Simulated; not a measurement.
# Phonon calculation, with input and output: Ga2AsP (part 2 of 2)

The same run, continued: Ga2AsP (R3m, 4 atoms in the cell); DFT PBEsol, scalar-relativistic, plane waves, PAW, no spin polarisation; cutoff 420 eV, 12×12×12 k-mesh, fixed occupations. The structure derives from a Materials Project entry. It belongs to a series of runs on one base structure; here: phonon dispersion, density of states and thermodynamics.

Geometry of the input (Å; fractional positions):
```
1.9610  1.1322  6.4092
-1.9610  1.1322  6.4092
0.0000  -2.2644  6.4092
Ga 0.9975  0.9975  0.9975
Ga 0.5026  0.5026  0.5026
P  0.6251  0.6251  0.6251
As 0.1248  0.1248  0.1248
```

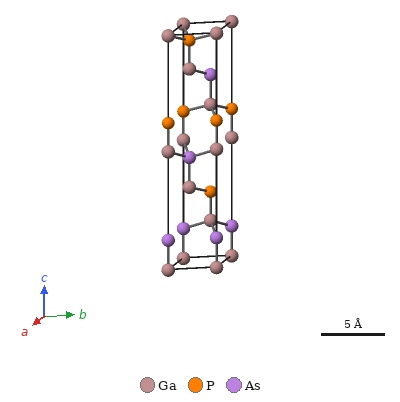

The structure (ball-and-stick view of the cell 3 times as large as that of the calculation, set on its symmetry axes, seen slightly off an axis). An atom can appear more than once, as a periodic image.

## The program's output, continued
```
  k-point 1: bands = ["-27.3747", "-27.3716", "-27.3715", "-27.3612", "-27.3611", "-7.2155", "-7.1553", "-7.1502", "-7.0800", "-7.0783", "-7.0469", "-6.9991", "-6.9948", "-6.9230", "-6.9216", "-4.9933", "-3.0640", "0.9386", "5.7540", "6.2670", "6.7484", "7.4228", "7.4792", "9.2738", "9.5551", "11.1867", "11.5721", "11.6366"]
  k-point 2: bands = ["-27.3745", "-27.3717", "-27.3714", "-27.3612", "-27.3609", "-7.2165", "-7.1620", "-7.1442", "-7.0829", "-7.0767", "-7.0482", "-7.0022", "-6.9894", "-6.9265", "-6.9213", "-4.7587", "-2.9123", "1.0706", "4.6992", "5.4333", "6.0203", "7.0160", "7.0257", "9.9269", "10.2474", "11.0383", "12.0190", "12.2349"]
  k-point 475: bands = ["-27.3748", "-27.3716", "-27.3716", "-27.3611", "-27.3611", "-7.2076", "-7.1511", "-7.1511", "-7.0767", "-7.0767", "-7.0618", "-6.9999", "-6.9999", "-6.9223", "-6.9223", "-4.4648", "-4.1791", "3.3940", "3.6854", "6.6072", "6.6072", "7.2230", "7.2230", "9.0886", "9.5711", "11.9588", "11.9588", "12.4711"]
--- Phonons (Γ-DFPT): 8 representative perturbations + reference, on 476 of 1728 k-points (Σ response iterations 29) ---
  k mesh reduced under 2 symmetry operations, with k and −k counted as one. Each operation leaves every solved perturbation unchanged. A smaller set is not considered because the run solves the response to a homogeneous field
  ASR residual: 5.464e-5 → 0.000e0 eV/Å²; symmetrization residual: 1.866e-5 eV/Å²
  ASR residual per site (eV/Å²): 5.46e-5 3.61e-5 1.01e-5 3.65e-5
  Γ frequencies (cm⁻¹): 0.00 0.00 0.00 67.57 67.57 219.53 249.95 270.33 270.33 339.50 339.50 350.62
  ε∞ (high-frequency dielectric tensor):
       12.073554     0.000000    -0.000000
       -0.000000    12.073554     0.000000
       -0.000000     0.000000    12.011592
  ε⁰ (static dielectric tensor: ions relaxed, cell fixed):
       14.075653     0.000000     0.000000
       -0.000000    14.075653     0.000000
        0.000000     0.000000    14.017608
  ε⁰ − ε∞ (ionic part):
        2.002098     0.000000     0.000000
        0.000000     2.002098    -0.000000
        0.000000    -0.000000     2.006016
  softest optical mode at Γ: 67.57 cm⁻¹; the repairs (sum rule, projections) moved no ω² at Γ by more than (1.48 cm⁻¹)²
  Born effective charges Z* (e; rows j = field, columns β = displacement):
    site 0:
         2.15399   -0.00000   -0.00000
         0.00000    2.15399    0.00000
        -0.00000    0.00000    2.27106
    site 1:
         2.06481    0.00000    0.00000
         0.00000    2.06481    0.00000
         0.00000    0.00000    1.96225
    site 2:
        -2.25685   -0.00000    0.00000
        -0.00000   -2.25685   -0.00000
         0.00000   -0.00000   -2.24431
    site 3:
        -1.96195    0.00000   -0.00000
        -0.00000   -1.96195   -0.00000
        -0.00000   -0.00000   -1.98900
  Z* charge neutrality: 3.798e-3 e pre-enforcement
  solved inside a basis spanned on kpoints, on 14×14×14 k-points transformed towards the longest dipole: ε∞ is read to err by 4.7e-2, Z* by 1.7e-2 e (field_mesh: kpoints solves on kpoints); Z* is corrected for what the basis lacks
  optical modes at Γ without the LO–TO term, one row a degenerate level:
      ω (cm⁻¹)  modes    IR ((D/Å)²/amu)
         67.57      2             0.0004
        219.53      1             0.0030
        249.95      1             1.9808
        270.33      2             4.5327
        339.50      2            11.3169
        350.62      1             5.9669
  optical modes at Γ + LO–TO along q̂ = [1.0000, 0.0000, 0.0000]:
      ω (cm⁻¹)  modes    IR ((D/Å)²/amu)
         67.57      1             0.0002
         67.57      1             0.0001
        219.53      1             0.0030
        249.95      1             1.9808
        270.33      1             2.2664
        276.91      1             1.3057
        339.50      1             5.6585
        350.62      1             5.9669
        357.86      1             6.6192
  optical modes at Γ + LO–TO along q̂ = [0.0000, 1.0000, 0.0000]:
      ω (cm⁻¹)  modes    IR ((D/Å)²/amu)
         67.57      1             0.0002
         67.57      1             0.0001
        219.53      1             0.0030
        249.95      1             1.9808
        270.33      1             2.2664
        276.91      1             1.3057
        339.50      1             5.6585
        350.62      1             5.9669
        357.86      1             6.6192
  optical modes at Γ + LO–TO along q̂ = [0.0000, 0.0000, 1.0000]:
      ω (cm⁻¹)  modes    IR ((D/Å)²/amu)
         67.57      2             0.0004
        219.54      1             0.0014
        256.63      1             1.3231
        270.33      2             4.5327
        339.50      2            11.3169
        368.89      1             6.6261
--- Phonons (arbitrary-q DFPT): 6 irreducible q on the 3×3×3 mesh ---
  q = [0.0000, 0.0000, 0.0000] (star 1, of the zone-centre solve; hermiticity 1.57e-6, symmetrization 8.80e-7): -0.00 0.00 0.00 67.57 67.57 219.53 249.95 270.33 270.33 339.50 339.50 350.62
  q = [0.0000, 0.0000, 0.3333] (star 6, 12 solved perturbations on 936 of 1728 k-point pairs; hermiticity 9.10e-7, symmetrization 5.41e-13): 68.11 86.73 92.98 119.64 155.52 202.30 236.64 262.86 265.34 333.89 345.41 357.29
  q = [0.0000, 0.3333, 0.3333] (star 6, 8 solved perturbations in 10656 linear systems a pass and spin channel, the states on 1728 of 1728 k-point pairs; hermiticity 4.25e-7, symmetrization 5.52e-12): 59.50 62.86 90.00 104.77 177.70 209.18 246.22 265.01 266.69 335.25 339.42 356.44
  q = [0.0000, 0.3333, -0.3333] (star 6, 8 solved perturbations in 10416 linear systems a pass and spin channel, the states on 1728 of 1728 k-point pairs; hermiticity 4.42e-7, symmetrization 6.93e-12): 84.35 98.12 108.35 132.26 192.14 204.53 227.90 247.84 272.80 315.88 349.08 358.70
  q = [0.3333, 0.3333, 0.3333] (star 2, 8 solved perturbations in 5200 linear systems a pass and spin channel, the states on 936 of 1728 k-point pairs; hermiticity 1.02e-6, symmetrization 2.65e-12): 43.10 43.10 64.79 64.79 96.85 179.43 268.67 268.67 271.08 338.33 338.33 368.83
  q = [0.3333, 0.3333, -0.3333] (star 6, 12 solved perturbations on 936 of 1728 k-point pairs; hermiticity 9.89e-7, symmetrization 2.38e-13): 69.22 81.40 91.69 100.62 180.18 188.49 250.30 263.12 267.95 333.87 338.31 359.88
  sum rule: each row above includes the acoustic sum rule's correction from the zone centre's row sums; it moved no ω² by more than (0.46 cm⁻¹)²
  mesh force constants: q→R imaginary residual 3.84e-16; ASR residual 5.464e-5 → 0.000e0 eV/Å²; symmetrization residual 1.421e-14 eV/Å²
  interpolated dispersion: 60 rows × 12 modes
  density of states and harmonic sums: on the 18×18×18 q-mesh, interpolated from the force constants of a 3×3×3 supercell (with the dipole–dipole term)
  largest difference from the sums on the solved wave vectors: F 2.31e-2 eV, S 3.27e-5 and C_V 9.52e-6 eV/K
  zero-point energy: 0.156099 eV/cell   skipped modes (ω ≤ 0): 3   left out of the sums: 4.29e-5 of the cell's modes: C_V's classical limit lies that fraction below 3 k_B per atom; for a crystal, a wire or a layer, F and S can be off by more, and a phonons.interpolated_qmesh denser along its periods is the remedy for the sampling
```

## File phthermo.tsv
```
# format = dft-phthermo/1
# interpolated_qmesh = 18 18 18
# force_constants_supercell = 3 3 3
# non_analytic_term = included (the dipole-dipole term of the run's Born effective charges and high-frequency dielectric tensor (where they are solved with the displacements' responses and are means over more operations than the force constants, of those that the k mesh gives, averaged as the force constants are; where they are of points inside a basis, what they differ from the k mesh's own by stays in what lies between the sampled wave vectors) is in the interpolated dynamical matrix, and no dipole-quadrupole or higher term is, so what lies between sampled wave vectors stays as converged as the mesh, the term itself as its tensors are in theirs, and near GAMMA the transverse optical and acoustic branches of a crystal with a site that is no centre of inversion can stay off; a row of a path at GAMMA holds the limit along its piece of the path (the whole path, where it does not jump; a piece that never leaves GAMMA stands at zero macroscopic field), a row of a mesh at GAMMA stands at zero macroscopic field with that point's weight, and on a cell with vacuum the term is the periodic stack's, or with phonons.isolated the sheet's or wire's own, and can move a branch further from a solve)
# zero_point_energy_ev = 1.5609911343e-1
# n_skipped_modes = 3
# share_of_modes_left_out = 4.2866941015e-5
# rigid_motions_known_by = declared
# t_k	f_vib_ev	s_ev_per_k	c_v_ev_per_k
0.0000	1.5609911343e-1	0.0000000000e0	0.0000000000e0
100.0000	1.4116725414e-1	3.9475051665e-4	5.3920136312e-4
200.0000	7.6428507884e-2	8.7888204731e-4	8.3675590606e-4
300.0000	-3.0411049994e-2	1.2401954031e-3	9.3590358581e-4
400.0000	-1.6877127690e-1	1.5157465737e-3	9.7646051949e-4
500.0000	-3.3173174983e-1	1.7360172545e-3	9.9644211247e-4
600.0000	-5.1473162032e-1	1.9187690623e-3	1.0076396406e-3
700.0000	-7.1459409029e-1	2.0746531094e-3	1.0145123544e-3
800.0000	-9.2899460836e-1	2.2104364440e-3	1.0190227109e-3
900.0000	-1.1561638686e0	2.3306505030e-3	1.0221378979e-3
1000.0000	-1.3947123506e0	2.4384655287e-3	1.0243777026e-3
```

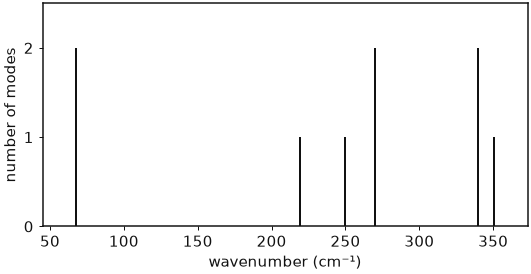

Optical phonons at the zone centre (no LO–TO term); neighbouring modes closer than 3 cm⁻¹ are counted in one stick. 9 modes from 68 to 351 cm⁻¹, none imaginary.

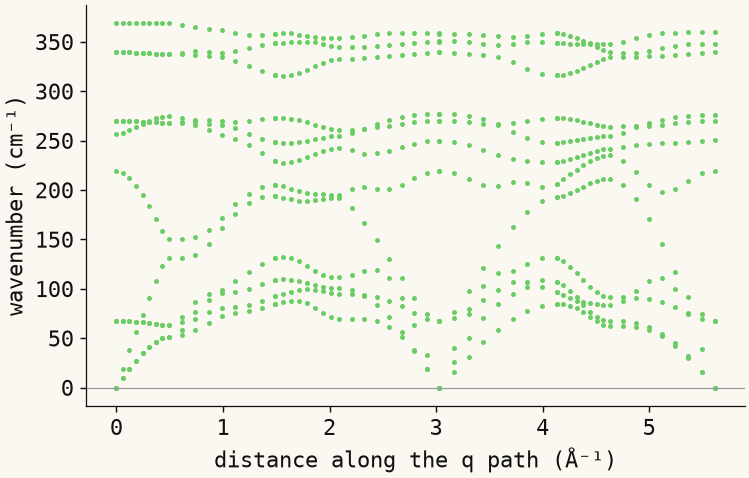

Phonon frequencies along the path of the input (imaginary ones negative). The highest is 369 cm⁻¹; no branch is clearly imaginary on this path.

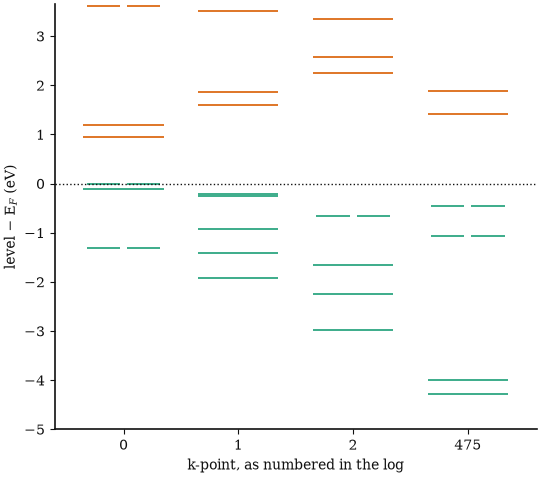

Kohn–Sham levels near the Fermi level (dotted) at the few k-points that the log prints; levels within 0.02 eV of each other stand side by side. Among these points the highest filled and lowest empty levels are 0.96 eV apart, which is the gap on the mesh.

Timing: the PBEsol phonon run behind this took 37 min on 4 threads of AMD EPYC 9R45 (Zen 5), with a peak memory of 7.8 GiB. Launch command: `dft run input.yaml --threads 4 --pin off --max-ram 12288MiB --backend cpu --events-out ev --progress --plain --runs-dir out`. The host was shared with other jobs. The program was a development build.
